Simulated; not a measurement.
System: ZnS.

Input file:

```
crystal:
  lattice:
    - [0.0, 2.5482228771, 2.5482228771]
    - [2.5482228771, 0.0, 2.5482228771]
    - [2.5482228771, 2.5482228771, 0.0]
  atoms:
    - { symbol: Zn, position: [0.0, 0.0, 0.0] }
    - { symbol: S, position: [0.5, 0.5, 0.5] }
basis:
  ecutwfc: 420
kpoints:
  mp_grid: { grid: [14, 14, 14] }
hamiltonian:
  xc: pbe
scf:
  occupations: { method: gaussian, width: 0.1 }
output:
  forces: true
  stress: true
  eigenvalues: true
  write_density: true
  write_potential: true
  elf: true
  volumetric_format: npy
relax:
  adjacent_minimum: "off"
  f_tol: 0.01
  max_steps: 60
  cell: { stress_tol: 0.1 }
```

Run with:

```sh
dft run input.yaml --threads 1 --pin off --max-ram 2560MiB --backend cpu --events-out ev --progress --plain --runs-dir out
```

Below, planes, directions and counts refer to the conventional cell (a = 5.10 Å, b = 5.10 Å, c = 5.10 Å, α = 90.00°, β = 90.00°, γ = 90.00°).

The fields are those of the relaxed geometry.

Space group Fm-3m; a cell that goes back to a database of computed crystals (as listed there, or changed since), not necessarily the ambient phase.

Computed with DFT PBE, scalar-relativistic, plane waves, PAW.

Q: What can the converged valence pseudo-density and electron localisation function tell about the bonding?

A: Zn–S (2.55 Å): ρ is about 0.34 e/Å³ halfway; the ELF peaks at about 0.85 in the valence shell of S, 0.8 Å from its nucleus, and is about 0.45 at the midpoint.

Q: Does the calculation make it a metal, or give it a gap?

A: It is gapless in this calculation (a metal or semimetal).

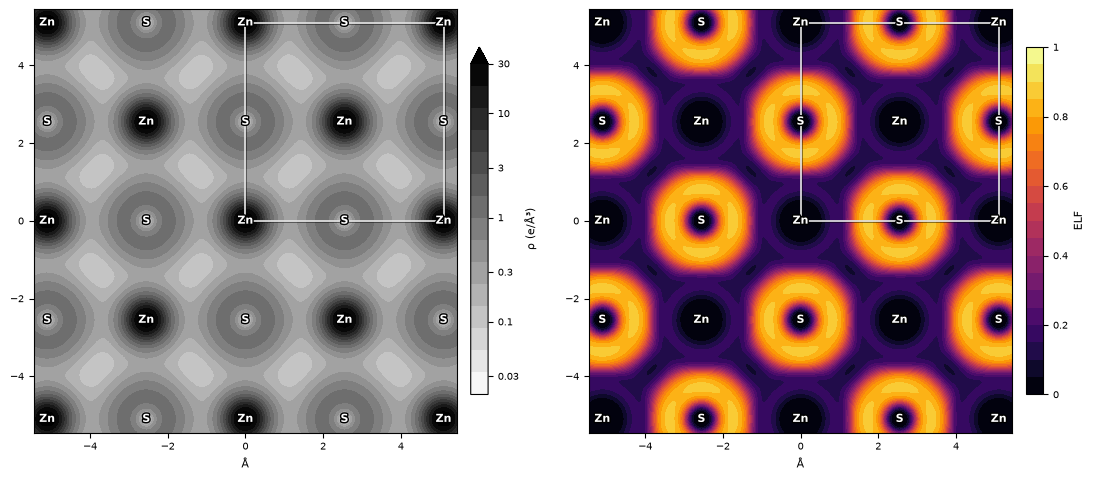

Computed valence pseudo-density and electron localisation function on the (100) plane of the conventional cell, in this order. 

Core electrons are frozen (PAW), and the valence fields are smoothed inside the atomic spheres.

The PBE cell relaxation behind this (2 atoms in its input) took 4.8 s on one thread of Intel Xeon 6975P-C (Granite Rapids), with a peak memory of 0.39 GiB. The host was shared, so the time is rough. The program was a development build.
